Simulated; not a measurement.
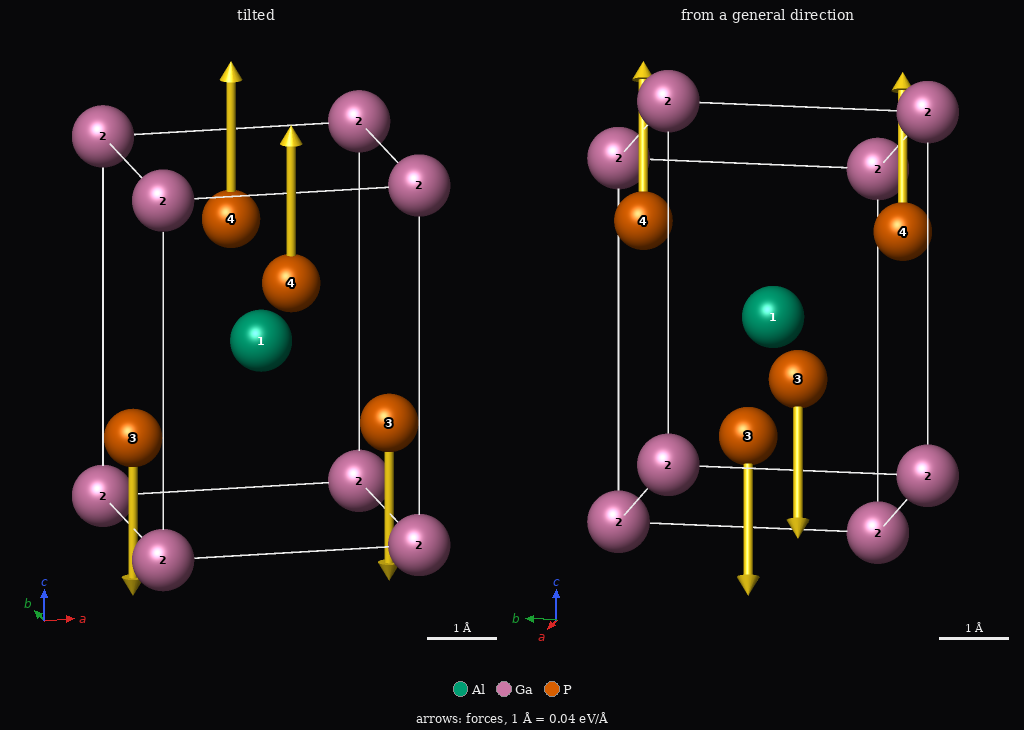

Spheres-only drawing of the structure, looking slightly off an axis and from a general direction. Lines trace the edges of the simulation cell. The arrows are the computed forces on the atoms.

System: AlGaP2. Setup: DFT LDA, scalar-relativistic, plane waves, PAW; a 420 eV plane-wave basis, k-point mesh 8×8×6, Gaussian smearing of 0.05 eV, no spin polarisation.

Q: Do the forces show a relaxed structure?

A: No. The atoms still feel forces of up to about 0.08 eV/Å, above a usual threshold of 0.01 to 0.03 eV/Å.

Q: Where is the maximum force, and how large is it?

A: P3 and P4, about 0.08 eV/Å.

Provenance: a structure listed in the Materials Project. Earlier steps of the study may have refined or changed the cell and positions. A calculation with the program used it as input.

Time and hardware: the LDA single point behind this (4 atoms in its input) took 23 s (wall time) on one thread of Arm Neoverse N1, with a peak memory of 0.39 GiB. The host was shared, so the time is rough. The program was a development build.
